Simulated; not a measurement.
One cell, run at 12 values of the plane-wave cutoff (density cutoff scaled with it).
System: CaSi₂ (R-3m, 6 atoms in the cell).
Method: DFT PBEsol, scalar-relativistic, plane waves, PAW; 12×12×12 k-mesh, Gaussian smearing of 0.1 eV.
ΔE is the free energy less its value at the largest setting, 850 eV.
Dashed lines or grey bands mark the tolerance: 1 meV/atom.
The pressure holds the program's Pulay correction for the finite basis; without it, low cutoffs would be much further off.
The atoms sit off their equilibrium sites.
Values: 150 eV, 200 eV, 250 eV, 300 eV, 350 eV, 380 eV, 420 eV, 460 eV, 520 eV, 600 eV, 700 eV and 850 eV.

Question: How do the results converge (to 1 meV/atom and 0.1 GPa)?

Answer: The free energy is within 1 meV/atom of the largest setting's value from 420 eV on. It is off by 3000 meV/atom at 150 eV, 20 meV/atom at 300 eV and 1.2 meV/atom at 380 eV (always above it). The pressure is within 0.1 GPa of the largest setting's value from 300 eV on. It is 0.6 GPa at 150 eV, 0.2 GPa at 200 eV, −1.3 GPa at 250 eV and −1.5 GPa at 850 eV. The smaller bases give higher energies, which fall towards the limit as the basis grows.

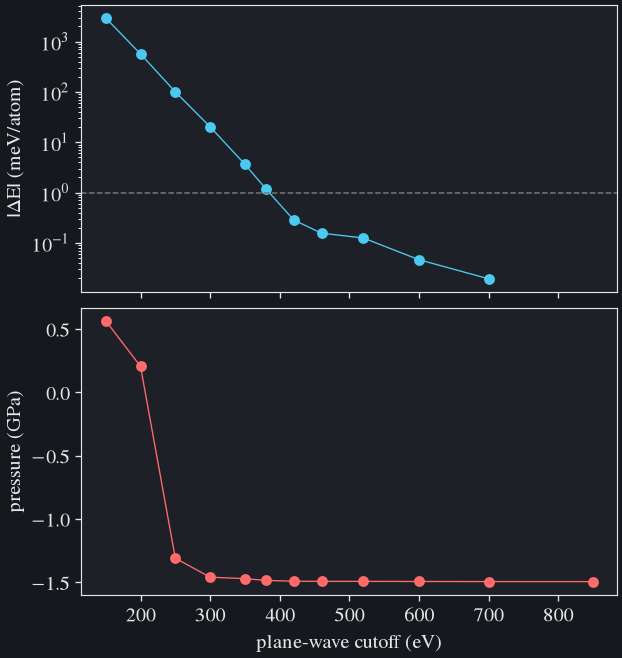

Timing: 12 timed runs behind this (PBEsol single point; inputs of 6 atoms) took 19 to 94 s of wall time each (median 41 s), on one thread (processor not recorded). The program was a development build.
